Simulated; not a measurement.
**TiSi6: geometry relaxation (part 4 of 4)**

The same run, continued: TiSi6 (slab, 7 atoms in the cell); DFT PBEsol, scalar-relativistic, plane waves, PAW, spin-polarised; cutoff 420 eV, 8×8×1 k-mesh, Gaussian smearing of 0.05 eV, collinear spins. The structure derives from an entry of the Crystallography Open Database. The input holds or restrains some coordinates. It belongs to a series of runs on one base structure; here: Ti put at a hollow Si-Si site.

Geometry of the input (Å; fractional positions):
```
3.8417  0.0000  0.0000
0.0000  3.8417  0.0000
0.0000  0.0000  25.7913
Si 0.0000  0.5000  0.3296
Si 0.0000  0.0000  0.3822
Si 0.5000  0.0000  0.4349
Si 0.5000  0.5000  0.4873
Si 0.0000  0.5000  0.5400
Si 0.0000  0.0000  0.5916
Ti 0.5000  0.5000  0.6141
```

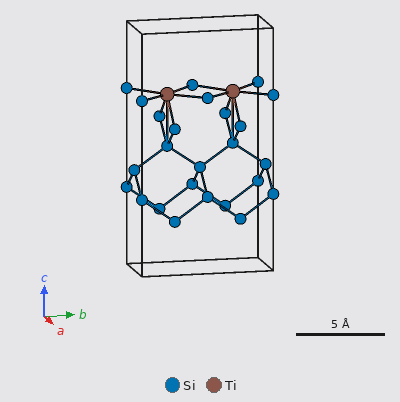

*The geometry at step 4 of the log (ball-and-stick view of the 1 × 2 repeat of the cell, with the vacuum cut short, seen slightly off an axis).*

Trajectory as extended XYZ, continued
```
7
Lattice="3.8417 0.0000 0.0000 0.0000 3.8417 0.0000 0.0000 0.0000 25.7913" Properties=species:S:1:pos:R:3:forces:R:3 step=2 energy=-6199.72461
Si    0.0000    1.9209    8.5000    0.0000   0.0000  -0.0767
Si    0.0000    0.0000    9.8583    0.0000   0.0000   0.1336
Si    1.9209    0.0000   11.2165    0.0000   0.0000   0.0733
Si    1.9209    1.9209   12.5680    0.0000   0.0000   0.1076
Si    0.0000    1.9209   13.9440    0.0000   0.0000  -0.4759
Si    0.0000    0.0000   15.3942    0.0000   0.0000   1.1751
Ti    1.9209    1.9209   15.6442    0.0000   0.0000  -0.9371
7
Lattice="3.8417 0.0000 0.0000 0.0000 3.8417 0.0000 0.0000 0.0000 25.7913" Properties=species:S:1:pos:R:3:forces:R:3 step=3 energy=-6199.87642
Si    0.0000    1.9209    8.5000    0.0000   0.0000  -0.0365
Si    0.0000    0.0000    9.8583    0.0000   0.0000   0.1023
Si    1.9209    0.0000   11.2165    0.0000   0.0000   0.0481
Si    1.9209    1.9209   12.5781    0.0000   0.0000  -0.1553
Si    0.0000    1.9209   13.9080    0.0000   0.0000  -0.4565
Si    0.0000    0.0000   15.5488    0.0000   0.0000  -0.0220
Ti    1.9209    1.9209   15.4493    0.0000   0.0000   0.5196
7
Lattice="3.8417 0.0000 0.0000 0.0000 3.8417 0.0000 0.0000 0.0000 25.7913" Properties=species:S:1:pos:R:3:forces:R:3 step=4 energy=-6199.88064
Si    0.0000    1.9209    8.5000    0.0000   0.0000  -0.0628
Si    0.0000    0.0000    9.8583    0.0000   0.0000   0.0984
Si    1.9209    0.0000   11.2165    0.0000   0.0000  -0.2175
Si    1.9209    1.9209   12.5357    0.0000   0.0000   0.3346
Si    0.0000    1.9209   13.8822    0.0000   0.0000   0.2497
Si    0.0000    0.0000   15.6094    0.0000   0.0000  -0.1888
Ti    1.9209    1.9209   15.5398    0.0000   0.0000  -0.2136
7
Lattice="3.8417 0.0000 0.0000 0.0000 3.8417 0.0000 0.0000 0.0000 25.7913" Properties=species:S:1:pos:R:3:forces:R:3 step=5 energy=-6199.89527
Si    0.0000    1.9209    8.5000    0.0000   0.0000  -0.0402
Si    0.0000    0.0000    9.8583    0.0000   0.0000   0.1017
Si    1.9209    0.0000   11.2165    0.0000   0.0000  -0.0551
Si    1.9209    1.9209   12.5615    0.0000   0.0000  -0.0070
Si    0.0000    1.9209   13.8889    0.0000   0.0000  -0.0400
Si    0.0000    0.0000   15.5453    0.0000   0.0000   0.0243
Ti    1.9209    1.9209   15.4980    0.0000   0.0000   0.0165
7
Lattice="3.8417 0.0000 0.0000 0.0000 3.8417 0.0000 0.0000 0.0000 25.7913" Properties=species:S:1:pos:R:3:forces:R:3 step=6 energy=-6199.89540
Si    0.0000    1.9209    8.5000    0.0000   0.0000  -0.0413
Si    0.0000    0.0000    9.8583    0.0000   0.0000   0.1025
Si    1.9209    0.0000   11.2165    0.0000   0.0000  -0.0597
Si    1.9209    1.9209   12.5611    0.0000   0.0000  -0.0009
Si    0.0000    1.9209   13.8879    0.0000   0.0000  -0.0021
Si    0.0000    0.0000   15.5514    0.0000   0.0000   0.0011
Ti    1.9209    1.9209   15.5010    0.0000   0.0000   0.0003
```

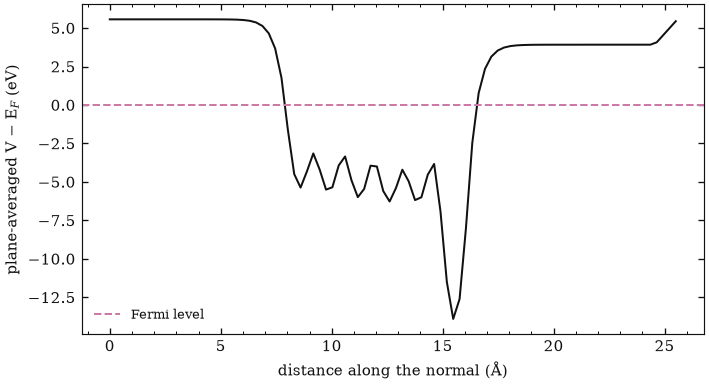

*Plane average of the electrostatic potential energy of an electron across the cell, from the Fermi level.*

The vacuum level lies 3.92 eV above the Fermi level on the upper side and 5.57 eV on the lower.

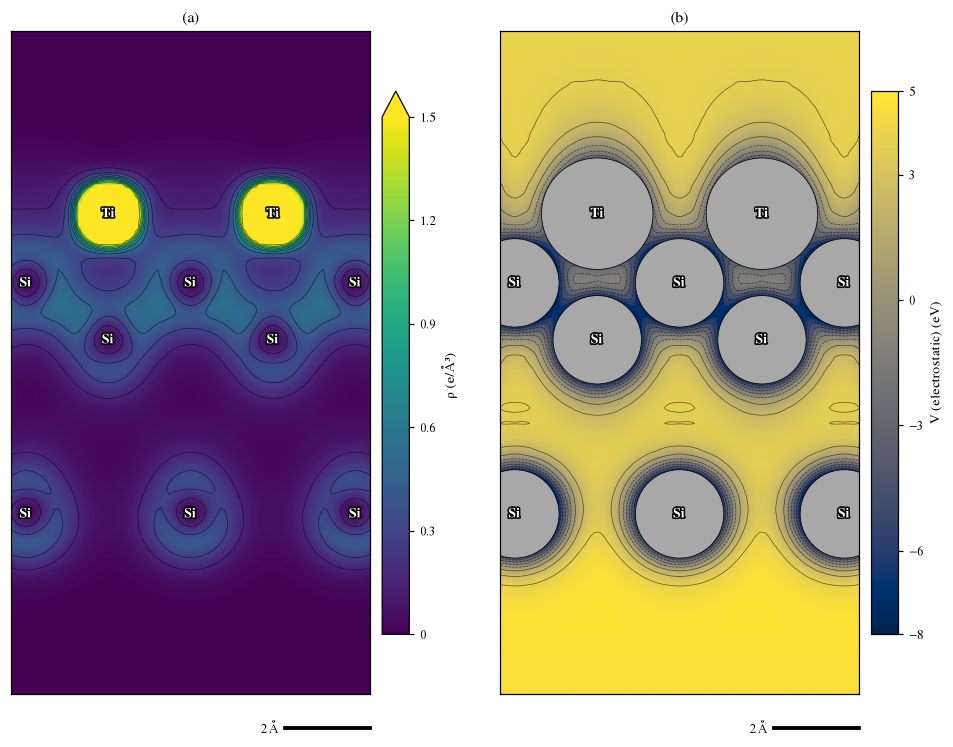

*(a) valence pseudo-density; (b) electrostatic potential (local pseudopotential plus Hartree) felt by an electron on the (010) plane of the calculation cell, a cut from vacuum to vacuum. Grey discs, where drawn, cover atomic cores.*

Si–Si (2.33 Å): ρ is about 0.53 e/Å³ halfway, a local maximum along the line. Ti–Si (2.51 Å): ρ at the midpoint is about 0.36 e/Å³. The density dies away to nearly zero in the vacuum. In a PAW calculation such maps are meaningful between the atoms, not at the nuclei.

Results in brief

```json
{"quantity": "outcome", "value": "converged under the restraints of the input"}
{"quantity": "electrons treated", "value": "36"}
{"quantity": "free energy", "value": "−6199.8954 eV"}
{"quantity": "work function, top face", "value": "3.92 eV"}
{"quantity": "work function, bottom face", "value": "5.57 eV"}
{"quantity": "Fermi energy", "value": "−0.429 eV"}
{"quantity": "gap on the k-point mesh", "value": "none (metallic)"}
{"quantity": "net moment of the cell", "value": "0.00 μB"}
{"quantity": "integrated absolute moment", "value": "0.00 μB"}
{"quantity": "final volume", "value": "380.65 Å³"}
{"quantity": "work function (upper face)", "value": "3.92 eV"}
{"quantity": "largest force (length of the vector) at the end, held atoms and coordinates included", "value": "0.103 eV/Å"}
{"quantity": "hardware", "value": "2 threads of Intel Xeon (Granite Rapids), 192 GiB of memory available, shared host"}
{"quantity": "wall time", "value": "2.4 min (CPU time 4.7 min)"}
{"quantity": "peak memory", "value": "0.88 GiB"}
```

Warnings of the run: starting moments were lost or changed.
